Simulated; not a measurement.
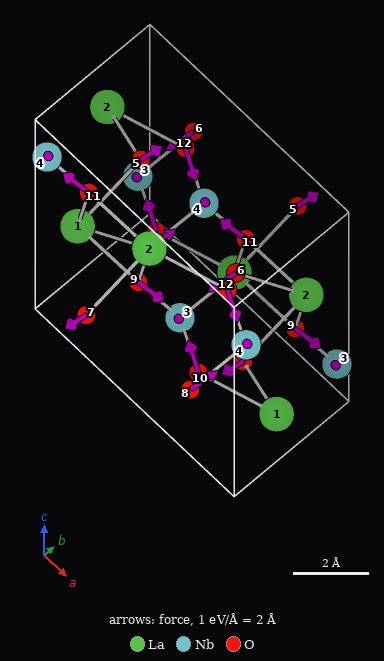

Starting geometry of crystalline LaNbO₄ (built on the database structure type) with the computed forces as purple arrows. Style: ball-and-stick. Shown: the conventional cell (2 times the calculation's cell), slightly off an axis. Lengths and directions refer to the drawn axes.

Method: DFT, PBEsol, plane waves, PAW. Set-up: plane-wave cutoff 420 eV; k-point mesh 4 × 4 × 6; occupations fermi dirac; smearing width 0.03 eV; no spin polarisation; cell and atoms relaxed; force threshold 0.01 eV/Å; at most 120 steps.

Q: What follows when this structure is relaxed?

A: It isn't relaxed: the largest force vector, on O atoms, is 0.60 eV/Å. The final displacements have little in common with the starting forces (cosine between the two patterns 0.04). The largest moves relative to the cell, 0.048 Å, are those of Nb3, Nb4, O5, O6, O7 and O8. Nb3 goes along +b. By element the largest moves are Nb 0.048 Å, O 0.048 Å, La 0.012 Å. Cell: a 7.381 → 7.247 Å (−1.8 %), b 11.549 → 11.423 Å (−1.1 %), c 5.238 → 5.156 Å (−1.6 %), β 131.1° → 130.2°. Volume −3.2 %. Near-neighbour distances that change, for instance: La1–O10 2.460 → 2.426 Å, La1–O5 2.489 → 2.469 Å, Nb3–O10 1.874 → 1.854 Å, La1–O11 2.518 → 2.499 Å. Bond angles that change, for instance: O5–Nb3–O6 128.9° → 131.8°, O9–Nb3–O10 102.7° → 100.1°, La1–O7–Nb4 119.4° → 117.3°. The space group stays C2/c (No. 15). Over 10 accepted moves (13 points after the start) the energy falls by 8.8 meV per atom. Largest force component: 0.43 eV/Å at the start, 0.0021 eV/Å at the end. The pressure goes from −5.63 to 0.00 GPa. The line search rejected the trial step at point 8 of the run, counted from 0. The SCF was repeated twice at an unchanged geometry on a basis and grid sized afresh for the cell, which shifted the energy by 1.3 meV per atom at most. Cost: 54 s on 1 × NVIDIA H100 80GB HBM3 with 2 threads of AMD EPYC 7R13 Processor (Zen 3), with other jobs on the host, peak memory 1.1 GiB.
